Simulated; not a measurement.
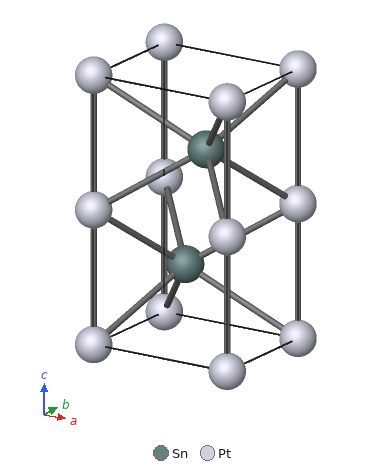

This ball-and-stick model is shown slightly off an axis. Thin lines show the conventional unit cell, with boundary atoms drawn in all their periodic places.

SnPt, nickel arsenide (NiAs) type, space group P6_3/mmc (No. 194), a = 4.185 Å, b = 4.185 Å, c = 5.510 Å, α = 90.00°, β = 90.00°, γ = 120.00°. The initial geometry was a structure as deposited in the Crystallography Open Database. Earlier steps of the study may have refined or changed the cell and positions. A calculation with the program used it as input.

This one geometry was computed with an electronic-structure code (DFT, plane waves, PAW) at four levels of theory: r2SCAN, PBE, PBE with spin-orbit coupling and LDA.

### Which level gives the highest pressure at this volume, and what does that say about its equilibrium volume?

Highest: PBE (0.0 GPa) and PBE with spin-orbit coupling (-0.4 GPa), which points to the largest equilibrium volume. Lowest, with the smallest volume: LDA (-8.5 GPa). Levels within 0.5 GPa of each other can't be told apart.

### How does the band gap change with the level of theory?

All levels give a metal.

### Collect the results in a table.

| level | cutoff (eV) | k-mesh of the run's cell | gap (eV) | pressure (GPa) |
| --- | --- | --- | --- | --- |
| r2SCAN | 500 | 12×12×8 | metal | -3.9 |
| PBE | 420 | 12×12×8 | metal | 0.0 |
| PBE with spin-orbit coupling | 420 | 12×12×8 | metal | -0.4 |
| LDA | 420 | 12×12×8 | metal | -8.5 |

Gaps are taken on the k-mesh, the band path or extra points of each run.

Wall-clock times with 4 atoms in the input: PBE single point, 89 s; LDA single point, 91 s; r2SCAN single point, 2.8 min; PBE single point with spin-orbit coupling, 5.4 min. They ran on one thread (processor not recorded). The times give a sense of scale, and aren't a controlled comparison. The program was a development build.
